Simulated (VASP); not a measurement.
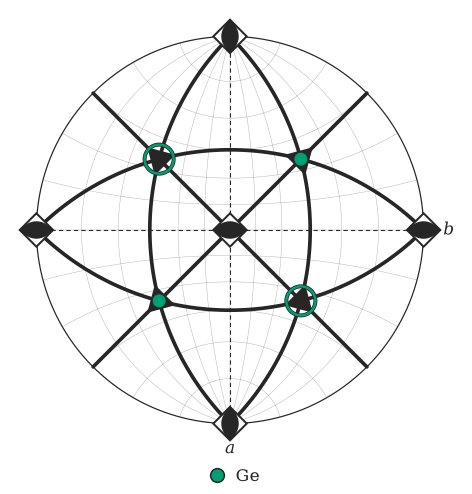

Crystal: SiGe, a cell listed in the Materials Project, as set up for an electronic-structure calculation. Directions from one silicon atom at (0, 0, 0) to its bonded neighbours, in stereographic projection down c (filled: above the plane of the page or in it, open: below). Symmetry computed with spglib at a tolerance of 0.002 Å; standard conventional cell.

Neighbours are counted up to 2.82 Å for Ge. The symmetry elements of the site are drawn in: heavy lines are mirror planes (a heavy rim: a mirror in the plane of the page); lens, triangle, square and hexagon are 2-, 3-, 4- and 6-fold axes, a lens in an open square is −4, a triangle in an open hexagon −6; thin dashed diameters join the ends of axes that lie in the page; a small open circle marks inversion.

```cif
data_structure
_symmetry_space_group_name_H-M 'P 1'
_symmetry_Int_Tables_number 1
_cell_length_a 5.5429
_cell_length_b 5.5429
_cell_length_c 5.5429
_cell_angle_alpha 90.000
_cell_angle_beta 90.000
_cell_angle_gamma 90.000
_cell_volume 170.30
loop_
_atom_site_label
_atom_site_type_symbol
_atom_site_fract_x
_atom_site_fract_y
_atom_site_fract_z
_atom_site_occupancy
Ge1 Ge 0.25000 0.25000 0.75000 1
Si1 Si 0.00000 0.00000 0.00000 1
Ge2 Ge 0.25000 0.75000 0.25000 1
Si2 Si 0.00000 0.50000 0.50000 1
Ge3 Ge 0.75000 0.25000 0.25000 1
Si3 Si 0.50000 0.00000 0.50000 1
Ge4 Ge 0.75000 0.75000 0.75000 1
Si4 Si 0.50000 0.50000 0.00000 1
```

**How many neighbours are there, and at what angles?**

4: 4 Ge at 2.40 Å. Angles between bonds: 109° (6×).

**What is the site's symmetry in the crystal?**

Point group -43m (Td), order 24: three −4 axes, four threefold axes, six mirror planes. In F-43m (No. 216) this is Wyckoff position 4a.

Cost: the PBE single point behind this (2 atoms in its input) took 11 s of wall time on one MPI rank of AMD EPYC 9R45 (Zen 5). Launch command: `mpirun -np 1 vasp_std > vasp.out`. The host was shared with other jobs, which can slow a run.
